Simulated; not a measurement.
## ScAs: one change and its effect

System: ScAs (Fm-3m, 2 atoms in the cell).
Method of run A: Kohn-Sham DFT of a periodic cell, RPBE, built-in PAW, no spin polarisation.

The structure derives from an entry of the Crystallography Open Database. Text and figures count atoms from 1; the logs count them from 0 in places.

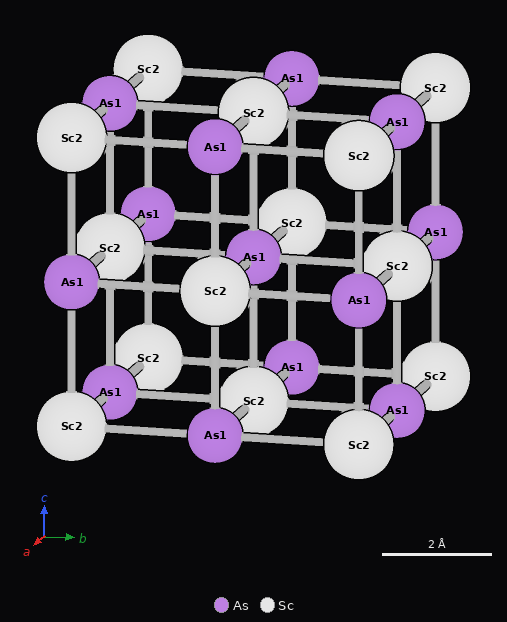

Fig. 1: The structure as given in the input (ball-and-stick view of the cell 4 times as large as that of the calculation, set on its symmetry axes, seen slightly off an axis; atoms are numbered from 1 in the order of the input). An atom can appear more than once, as a periodic image. Near neighbours in the periodic cell (some may lie outside the picture): As has 6 Sc at 2.73 Å; Sc has 6 As at 2.73 Å.

## Input file, run A
```yaml
crystal:
  lattice:
    - [0.0, 2.732, 2.732]
    - [2.732, 0.0, 2.732]
    - [2.732, 2.732, 0.0]
  atoms:
    - { symbol: As, position: [0.5, 0.5, 0.5] }
    - { symbol: Sc, position: [0.0, 0.0, 0.0] }
hamiltonian:
  xc: rpbe
  pseudopotentials: { kind: paw }
kpoints:
  mp_grid: { grid: [8, 8, 8] }
scf:
  occupations: { method: fermi_dirac, width: 0.05 }
output:
  forces: true
  stress: true
relax:
  f_tol: 0.01
  max_steps: 40
  cell: { stress_tol: 0.05 }
```

Launched with:
```bash
dft run input.yaml --threads 2 --pin off --max-ram 5632MiB --backend cpu --events-out ev --progress --plain --runs-dir out
```

Hardware: 2 threads of AMD EPYC (Zen 5), 16 GiB of memory available, shared host.

## Output, shortened to warnings, some set-up lines, iterations and results (run A)
```
Basis set: ecut = 420 eV, 821 PW (Γ), exchange–correlation on 54×54×54 points (8 copies of the dense FFT grid, shifted against one another)
Symmetry: 48 space group operations
k-points: 29 of 512
Initial density: superposition of atomic densities (neutral atoms: chi_scale 0, normalization atom), corrected by the library's trained network
[...]
SCF iter   1: F=—  HF=-7004.828109 eV  |F-HF|=—  |Δ(HF+E_count)|=         —  Δρ=1.86e-3  dr2=9.09e-4  ethr=1.77e-3  ⟨swp⟩=4.9  Hψ=2049  notcnv=0
SCF iter   2: F=—  HF=-7004.827873 eV  |F-HF|=—  |Δ(HF+E_count)|=   2.36e-4  Δρ=1.01e-3  dr2=2.23e-4  ethr=3.50e-6  ⟨swp⟩=2.0  Hψ=1070  notcnv=0
SCF iter   3: F=—  HF=-7004.828020 eV  |F-HF|=—  |Δ(HF+E_count)|=   1.47e-4  Δρ=3.07e-4  dr2=2.93e-5  ethr=8.59e-7  ⟨swp⟩=2.8  Hψ=851  notcnv=0
SCF iter   4: F=—  HF=-7004.828022 eV  |F-HF|=—  |Δ(HF+E_count)|=   2.31e-6  Δρ=1.43e-5  dr2=4.86e-8  ethr=1.13e-7  ⟨swp⟩=2.0  Hψ=837  notcnv=0
SCF iter   5: F=-7004.828022 eV  HF=-7004.828022 eV  |F-HF|=3.70e-9  |Δ(HF+E_count)|=   5.33e-8  Δρ=3.71e-6  dr2=2.14e-9  ethr=1.87e-10  ⟨swp⟩=2.1  Hψ=859  notcnv=0
[... 30 lines ...]
SCF iter   4: F=—  HF=-7004.844912 eV  |F-HF|=—  |Δ(HF+E_count)|=   3.01e-8  Δρ=7.59e-7  dr2=5.48e-11  ethr=1.18e-11  ⟨swp⟩=2.0  Hψ=842  notcnv=0
SCF iter   5: F=-7004.844912 eV  HF=-7004.844912 eV  |F-HF|=9.09e-12  |Δ(HF+E_count)|=  2.08e-10  Δρ=1.72e-7  dr2=2.87e-12  ethr=1.00e-12  ⟨swp⟩=1.0  Hψ=493  notcnv=0
SCF iter   6: F=-7004.844912 eV  HF=-7004.844912 eV  |F-HF|=0.00e0  |Δ(HF+E_count)|=  1.09e-11  Δρ=1.52e-8  dr2=5.86e-14  ethr=1.00e-12  ⟨swp⟩=3.0  Hψ=1854  notcnv=0
SCF 5 converged in 6 iterations: F = -7004.844912 eV  dr2 = 5.86e-14
relax step   5: F+E_penalty+E_count = -7004.84491180 eV  Δ(F+E_penalty+E_count) = -2.984e-4 eV  max|allowed force component| = 1.578e-29 eV/Å  Δτ_max = 0.0000 Å  P = +0.004 …
basis re-selected at this cell: Δ(F+E_penalty+E_count) = -2.984e-4 eV, ΔP = -0.000 GPa vs the last step (what re-selecting the basis moved, of the pressure what is left beyond the Pulay correction that the steps carried, after the strain that the cell walked since its last selection, with what the …
SCF converged after 6 iterations
Free energy (F): -7004.844912 eV
Harris-Foulkes:  -7004.844912 eV  (|F-HF|=0.00e0)
Internal energy: -7004.842523 eV  (E = F + TS)
E sigma→0 (E₀):  -7004.843717 eV
Entropy (-TS):   -0.002389 eV (-1.195 meV/atom)
Fermi energy:    10.624515 eV
--- Per-component energies (eV) ---
  E_band       = -373.156554
  E_kinetic    = 365.302656
  E_local      = -2469.008620  (includes V_loc(G=0)·N_el)
  E_nonlocal   = -591.887498
  E_hartree    = 1206.919678
  E_xc         = -185.417164
  E_vxc        = -210.389426  (∫ρ·V_xc dr)
  E_paw        = -2799.690822  (= ΣΔE_a)
  E_vpaw       = 118.986955  (= ΣTr[D̂ρ^β])
  E_aug_tail   = 0.000016  (compensation charges beyond the density's cutoff)
  E_ewald      = -2530.774515
  E_core_change = -0.286253  (= ΣΔE_core)
  E_smearing   = -0.002389  (= −TS)
  E_closure    = -0.000000  (closes the sum)
  Σ components = -7004.844912   (vs F -7004.844912, Δ=0.00e0)
--- Forces (eV/Å), atoms counted from 1 ---
  atom   1  As    -0.00000000     0.00000000     0.00000000
  atom   2  Sc     0.00000000    -0.00000000     0.00000000
  max |Σ_I F_I| component: 2.00e-29 eV/Å
--- Stress (GPa, compression-positive) ---
        0.004437       0.000000      -0.000000
       -0.000000       0.004437      -0.000000
       -0.000000      -0.000000       0.004437
  P = ⅓ Tr σ = 0.0044 GPa (0.044 kbar)
--- Relaxed structure (4 steps of the walk, 4 accepted, 1 SCFs on fresh bases) ---
  F+E_penalty+E_count = -7004.84491180 eV   max|allowed force component| = 1.578e-29 eV/Å   (the final SCF, on the basis selected at the relaxed cell)
  cell:  # Å, volume = 42.4186 Å³
    - [4.585907751465272e-34, 2.7680594827733844, 2.7680594827733844]
    - [2.768059482773384, -3.057077376018868e-34, 2.7680594827733844]
    - [2.768059482773384, 2.7680594827733844, -3.5666875011676695e-34]
  atoms:
    - { symbol: As, position: [0.5000000000000001, 0.5000000000000001, 0.5000000000000001] }
    - { symbol: Sc, position: [-3.671627059664067e-36, 2.2029762357962987e-36, 1.1014881179000588e-35] }
```

Run B used a changed input.

## The two runs side by side

| quantity | run A | run B |
| --- | --- | --- |
| outcome | converged | converged |
| free energy per atom (eV) | −3502.4225 | −3500.9703 |
| energy per atom, smearing taken to zero (eV) | −3502.4219 | −3500.9697 |
| pressure (GPa) | 0.00 | 0.00 |
| volume per atom (Å³) | 21.21 | 21.05 |
| largest force (eV/Å) | 0.000 | 0.000 |
| SCF iterations | 30 | 30 |
| irreducible k-points | 29 | 29 |
| wall time (shared host) | 1.5 s | 1.6 s |

Which change of the input explains these differences?

The change (lines with − go, lines with + come):
```diff
-  xc: rpbe
+  xc: revpbe
```

The total energies belong to different methods, so their difference says nothing on which is more stable or more accurate. The volume per atom goes from 21.21 to 21.05 Å³. The functional changes from RPBE to revPBE. The number of SCF iterations is the same.

## Output, shortened to warnings, some set-up lines, iterations and results (run B)
```
Basis set: ecut = 420 eV, 821 PW (Γ), exchange–correlation on 54×54×54 points (8 copies of the dense FFT grid, shifted against one another)
Symmetry: 48 space group operations
k-points: 29 of 512
Initial density: superposition of atomic densities (neutral atoms: chi_scale 0, normalization atom), corrected by the library's trained network
[...]
SCF iter   1: F=—  HF=-7001.929626 eV  |F-HF|=—  |Δ(HF+E_count)|=         —  Δρ=1.51e-3  dr2=6.90e-4  ethr=1.77e-3  ⟨swp⟩=4.9  Hψ=2049  notcnv=0
SCF iter   2: F=—  HF=-7001.929319 eV  |F-HF|=—  |Δ(HF+E_count)|=   3.07e-4  Δρ=8.04e-4  dr2=1.49e-4  ethr=2.65e-6  ⟨swp⟩=2.0  Hψ=1070  notcnv=0
SCF iter   3: F=—  HF=-7001.929416 eV  |F-HF|=—  |Δ(HF+E_count)|=   9.76e-5  Δρ=2.50e-4  dr2=1.91e-5  ethr=5.73e-7  ⟨swp⟩=2.8  Hψ=850  notcnv=0
SCF iter   4: F=—  HF=-7001.929416 eV  |F-HF|=—  |Δ(HF+E_count)|=   1.55e-7  Δρ=1.05e-5  dr2=1.85e-8  ethr=7.35e-8  ⟨swp⟩=2.1  Hψ=830  notcnv=0
SCF iter   5: F=-7001.929416 eV  HF=-7001.929416 eV  |F-HF|=4.04e-9  |Δ(HF+E_count)|=   3.68e-8  Δρ=3.24e-6  dr2=1.27e-9  ethr=7.13e-11  ⟨swp⟩=2.0  Hψ=871  notcnv=0
[... 30 lines ...]
SCF iter   4: F=—  HF=-7001.940502 eV  |F-HF|=—  |Δ(HF+E_count)|=   2.58e-8  Δρ=5.94e-7  dr2=3.03e-11  ethr=7.87e-12  ⟨swp⟩=2.0  Hψ=840  notcnv=0
SCF iter   5: F=-7001.940502 eV  HF=-7001.940502 eV  |F-HF|=3.64e-12  |Δ(HF+E_count)|=  1.57e-10  Δρ=1.23e-7  dr2=1.42e-12  ethr=1.00e-12  ⟨swp⟩=1.0  Hψ=493  notcnv=0
SCF iter   6: F=-7001.940502 eV  HF=-7001.940502 eV  |F-HF|=1.82e-12  |Δ(HF+E_count)|=  5.46e-12  Δρ=1.11e-8  dr2=3.24e-14  ethr=1.00e-12  ⟨swp⟩=3.0  Hψ=1850  notcnv=0
SCF 5 converged in 6 iterations: F = -7001.940502 eV  dr2 = 3.24e-14
relax step   5: F+E_penalty+E_count = -7001.94050181 eV  Δ(F+E_penalty+E_count) = -2.234e-4 eV  max|allowed force component| = 9.466e-30 eV/Å  Δτ_max = 0.0000 Å  P = +0.002 …
basis re-selected at this cell: Δ(F+E_penalty+E_count) = -2.234e-4 eV, ΔP = -0.000 GPa vs the last step (what re-selecting the basis moved, of the pressure what is left beyond the Pulay correction that the steps carried, after the strain that the cell walked since its last selection, with what the …
SCF converged after 6 iterations
Free energy (F): -7001.940502 eV
Harris-Foulkes:  -7001.940502 eV  (|F-HF|=1.82e-12)
Internal energy: -7001.938102 eV  (E = F + TS)
E sigma→0 (E₀):  -7001.939302 eV
Entropy (-TS):   -0.002400 eV (-1.200 meV/atom)
Fermi energy:    10.697916 eV
--- Per-component energies (eV) ---
  E_band       = -371.037342
  E_kinetic    = 365.578948
  E_local      = -2459.974167  (includes V_loc(G=0)·N_el)
  E_nonlocal   = -591.169535
  E_hartree    = 1203.380678
  E_xc         = -185.413687
  E_vxc        = -210.541913  (∫ρ·V_xc dr)
  E_paw        = -2797.002901  (= ΣΔE_a)
  E_vpaw       = 118.307944  (= ΣTr[D̂ρ^β])
  E_aug_tail   = 0.000016  (compensation charges beyond the density's cutoff)
  E_ewald      = -2537.131289
  E_core_change = -0.206166  (= ΣΔE_core)
  E_smearing   = -0.002400  (= −TS)
  E_closure    = -0.000000  (closes the sum)
  Σ components = -7001.940502   (vs F -7001.940502, Δ=0.00e0)
--- Forces (eV/Å), atoms counted from 1 ---
  atom   1  As     0.00000000    -0.00000000    -0.00000000
  atom   2  Sc    -0.00000000     0.00000000     0.00000000
  max |Σ_I F_I| component: 3.16e-30 eV/Å
--- Stress (GPa, compression-positive) ---
        0.002469      -0.000000      -0.000000
       -0.000000       0.002469      -0.000000
       -0.000000      -0.000000       0.002469
  P = ⅓ Tr σ = 0.0025 GPa (0.025 kbar)
--- Relaxed structure (4 steps of the walk, 4 accepted, 1 SCFs on fresh bases) ---
  F+E_penalty+E_count = -7001.94050181 eV   max|allowed force component| = 9.466e-30 eV/Å   (the final SCF, on the basis selected at the relaxed cell)
  cell:  # Å, volume = 42.1006 Å³
    - [-6.050754289063512e-34, 2.7611241185301063, 2.7611241185301063]
    - [2.7611241185301063, -2.0317736901267588e-33, 2.7611241185301063]
    - [2.7611241185301063, 2.7611241185301063, -1.0190684985887606e-33]
  atoms:
    - { symbol: As, position: [0.49999999999999994, 0.49999999999999994, 0.49999999999999994] }
[...]
```

For both runs: Points of doubt noted for this run: forces on files of another functional.
